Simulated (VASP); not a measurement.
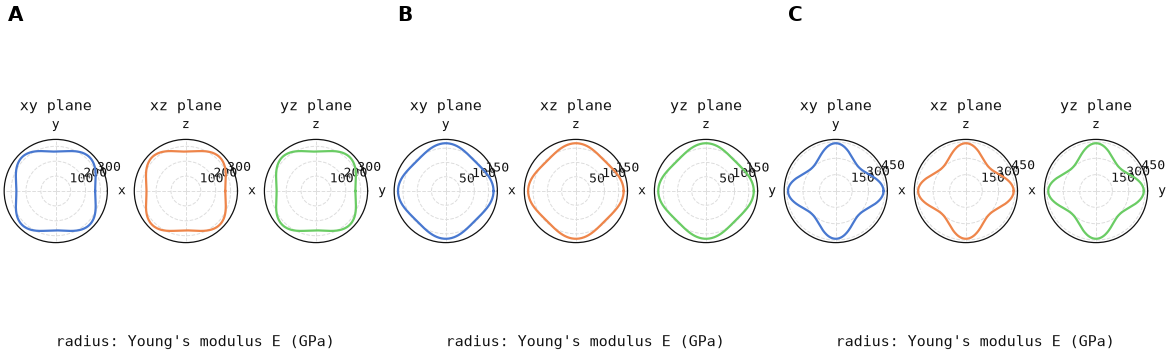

Each panel shows the Young's modulus as a function of direction in the xy, xz and yz planes for one of these solids: BAs, F-43m (No. 216), 13.7 Å³/atom; KTaO₃, Pm-3m (No. 221), 12.8 Å³/atom; SrO, Fm-3m (No. 225), 17.3 Å³/atom.

How it was computed, with VASP 6.6.1: plane-wave DFT, no spin polarisation; elastic constants in Voigt order on the axes of the given cell. Level: r2SCAN.

Match the panels to the solids.

A is BAs (E along x, y, z: 264, 264, 264 GPa); B is SrO (E along x, y, z: 167, 167, 167 GPa); C is KTaO₃ (E along x, y, z: 438, 438, 438 GPa).

Run times: 3 timed runs behind this (r2SCAN elastic-constant; inputs of 2 to 5 atoms) took 34 to 89 min of wall time each, on one MPI rank of various Intel Xeon processors. The hosts were shared, so the times are rough.
